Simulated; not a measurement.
```
Al Ga N H
1.0
     4.75833    2.74722   -5.14278
     0.00000   -5.49445   -5.14278
    -4.75833    2.74722   -5.14278
Al Ga N H
9 9 18 1
Direct
  0.00076 0.00254 0.00076
  0.00077 0.66800 0.33530
  0.33501 0.00223 0.66578
  0.66578 0.00223 0.33501
  0.33530 0.66800 0.00077
  0.00005 0.33309 0.66588
  0.33500 0.33301 0.33500
  0.66588 0.66729 0.66588
  0.66588 0.33309 0.00005
  0.05555 0.39222 0.05555
  0.05653 0.05700 0.38975
  0.39028 0.39029 0.72306
  0.72306 0.39029 0.39028
  0.38975 0.05700 0.05653
  0.05554 0.72276 0.72493
  0.38977 0.72378 0.38977
  0.72308 0.05749 0.72308
  0.72493 0.72276 0.05554
  0.18796 0.51856 0.18796
  0.18530 0.18511 0.51790
  0.51816 0.51884 0.85161
  0.85161 0.51884 0.51816
  0.51790 0.18511 0.18530
  0.18795 0.85517 0.85134
  0.51789 0.85253 0.51789
  0.85160 0.18538 0.85160
  0.85134 0.85517 0.18795
  0.12423 0.12589 0.12423
  0.12425 0.79148 0.45864
  0.45784 0.12507 0.79071
  0.79071 0.12507 0.45784
  0.45864 0.79148 0.12425
  0.12551 0.45493 0.78770
  0.45783 0.45795 0.45783
  0.78770 0.79273 0.78770
  0.78770 0.45493 0.12551
  0.00068 0.66795 0.00068
```

Spin-polarised.

All numbers below come from an electronic-structure code, DFT PBE, scalar-relativistic, plane waves, PAW.

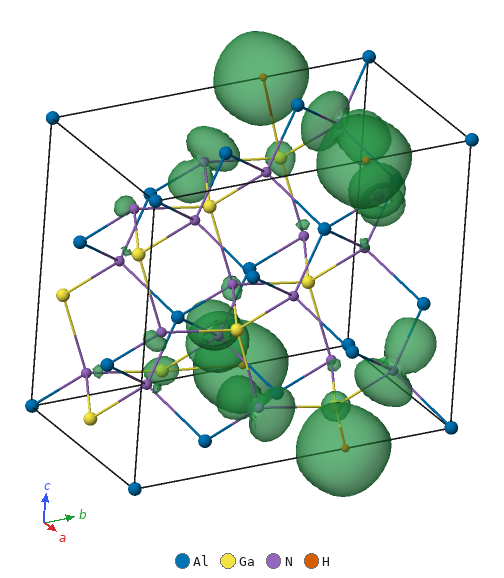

Al9Ga9HN18 (cell with a defect). Isosurfaces of the spin density (up minus down) at +0.01 (green) and −0.01 e/Å³ (red), seen slightly off an axis. Sticks mark near contacts.

In a PAW calculation such maps are meaningful between the atoms, not at the nuclei.

**Describe the spin distribution.**

The largest spin moments sit on H: +0.4 μB in one cell of 37 atoms, with smaller moments on other sites: N (up to +0.06 μB): with much of the spin spread outside that site. The cell of the calculation (37 atoms) carries 1.0 μB of net spin moment. Only one sign reaches the isovalue.

Run time: a run of the PBE relaxation behind this (37 atoms in its input) took 4.7 min of wall time on 4 threads of Arm Neoverse V2, with a peak memory of 2 GiB. Command: `dft run input.yaml --threads 4 --pin off --max-ram 8192MiB --backend cpu --events-out ev --progress --plain --runs-dir out`. The host was shared, and the program was a development build.
